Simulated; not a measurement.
## Electronic structure of LiNbO3 in real space

```
Li Nb O
1.0
     5.17144    0.00000    0.00000
    -2.58572    4.47860    0.00000
     0.00000    0.00000   13.65121
Li Nb O
6 6 18
Direct
  0.66667 0.33333 0.08333
  0.33333 0.66667 0.41667
  0.00000 0.00000 0.75000
  0.00000 0.00000 0.25000
  0.66667 0.33333 0.58333
  0.33333 0.66667 0.91667
  0.00000 0.00000 0.00000
  0.66667 0.33333 0.33333
  0.33333 0.66667 0.66667
  0.33333 0.66667 0.16667
  0.00000 0.00000 0.50000
  0.66667 0.33333 0.83333
  0.37686 0.00000 0.25000
  0.04353 0.33333 0.58333
  0.71019 0.66667 0.91667
  0.62314 0.62314 0.25000
  0.28981 0.95647 0.58333
  0.95647 0.28981 0.91667
  0.28981 0.33333 0.08333
  0.95647 0.66667 0.41667
  0.62314 0.00000 0.75000
  0.66667 0.95647 0.08333
  0.33333 0.28981 0.41667
  0.00000 0.62314 0.75000
  0.04353 0.71019 0.08333
  0.71019 0.04353 0.41667
  0.37686 0.37686 0.75000
  0.00000 0.37686 0.25000
  0.66667 0.71019 0.58333
  0.33333 0.04353 0.91667
```

Space group R-3c; a cell that goes back to a database of computed crystals (as listed there, or changed since), not necessarily the ambient phase; started from the database structure prototype, which need not be the ambient phase.

All numbers below come from DFT, r2SCAN+rVV10, plane waves, PAW.

The density is the valence pseudo-density of a PAW calculation; it isn't the true density close to the nuclei.

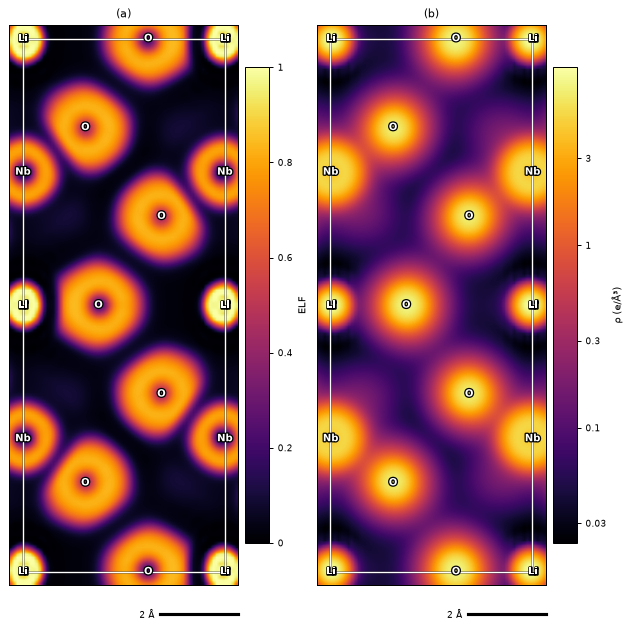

Figure 1. (a) ELF; (b) valence charge density (pseudo) on the (010) plane of the conventional cell.

### Read the bonding off the picture.

Atoms in the plane: Li, Nb and O. Li–O (1.95 Å): ρ is about 0.37 e/Å³ halfway; the ELF peaks at about 0.85 in the valence shell of O, 0.6 Å from its nucleus, and falls to about 0.05 next to Li (an ionic contact with no shared pair). Nb–O (1.98 Å): the density is about 0.9 e/Å³ at the midpoint; the ELF peaks at about 0.80 in the valence shell of O, 0.6 Å from its nucleus, and drops to about 0.25 between the two atoms; no shared electron pair shows on this line. Between the atoms the lowest density in this plane is 0.02 e/Å³. The features right at Li and Nb lie inside the PAW spheres, where the map follows smoothed inner orbitals and isn't to be read closely.

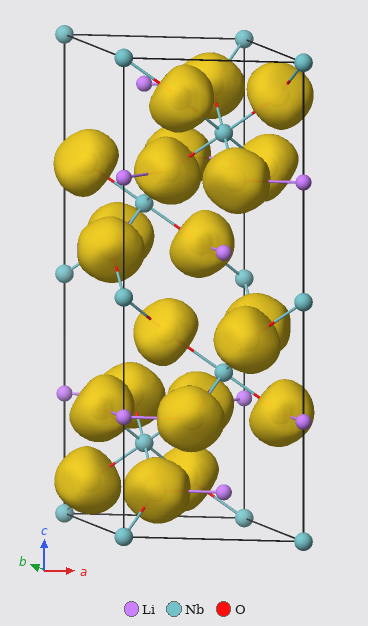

Figure 2. Isosurface of the ELF at 0.65 (yellow), seen slightly off an axis. Core shells and regions of very low density are left out. Sticks mark near contacts.

### Where are the electrons localised?

The ELF exceeds this value in 18 regions wrapped around O (the valence shell of each), counted in one cell of 30 atoms. Regions shared between cells count once.

### Metal or insulator at this level of theory?

It is gapped, with a Kohn–Sham gap of 3.0 eV on the k-point mesh, an upper bound to the gap of this method.

Run time: the r2SCAN+rVV10 relaxation behind this (10 atoms in its input) took 47 s of wall time on 4 threads of Arm Neoverse N1, with a peak memory of 0.94 GiB. The command was `dft run input.yaml --threads 4 --pin off --max-ram 4608MiB --backend cpu --events-out ev --progress --plain --runs-dir out`. The host was shared, so the time is rough. The program was a development build.
